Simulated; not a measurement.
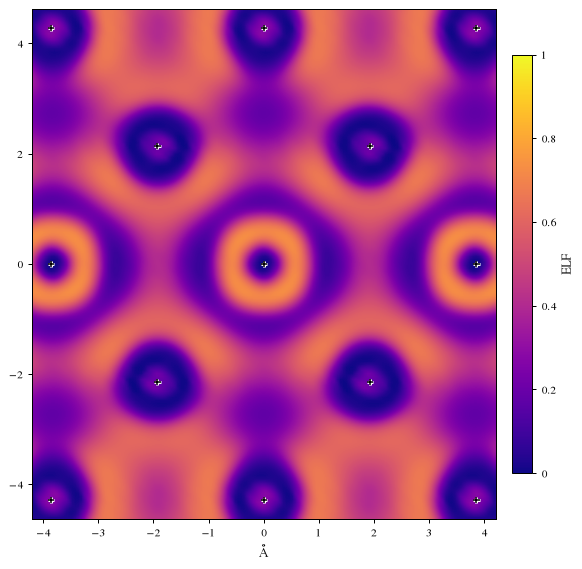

The ELF on a plane through atoms (crosses mark nuclei in the plane).

Computed with DFT PBE, scalar-relativistic, plane waves, PAW.

Candidates:
A. TaAl3, a = 3.86 Å, b = 3.86 Å, c = 8.56 Å, α = 90.00°, β = 90.00°, γ = 90.00°. Space group I4/mmm.
B. TaP (slab), a = 3.50 Å, b = 3.50 Å, c = 22.82 Å, α = 90.00°, β = 90.00°, γ = 90.00°. 

Which candidate gave the map?

Candidate A: TaAl3 on the (100) plane of the conventional cell, which holds Ta and Al. Ta–Al (2.88 Å): the ELF is about 0.40 at the midpoint. Al–Al (2.88 Å): the ELF is about 0.55 at the midpoint.

Wall-clock times: PBE single point (4 atoms), 4.3 s; PBE relaxation (8 atoms), 4 min. They ran on 2 threads of Arm Neoverse V2. This isn't a like-for-like benchmark. The hosts were shared, and the program was a development build.
